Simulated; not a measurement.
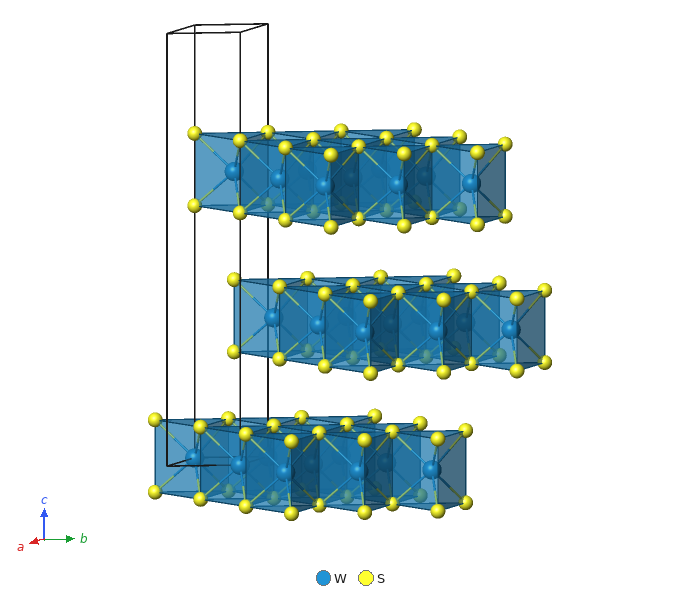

Polyhedra are drawn about W (bonds: S–W below 2.7 Å); other atoms are plain spheres.

System WS2 (space group R3m, No. 160); source of the atomic positions: a calculation's input that goes back to an entry of the Crystallography Open Database (an earlier step may have relaxed or displaced it).

Sharing among the drawn polyhedra:

```
site          polyhedron  corner-sharing neighbours  edge-sharing  face-sharing  bond (Å)
   W  WS6 trigonal prism                          0             6             0      2.41
```

They form layers of edge-sharing trigonal prisms parallel to (001).

Timing: the calculation behind this (3 atoms in its input) took 40 s (wall time) on one NVIDIA H100 GPU, with 2 threads of AMD EPYC 7R13 (Zen 3). The host was shared with other jobs. The program was a development build.
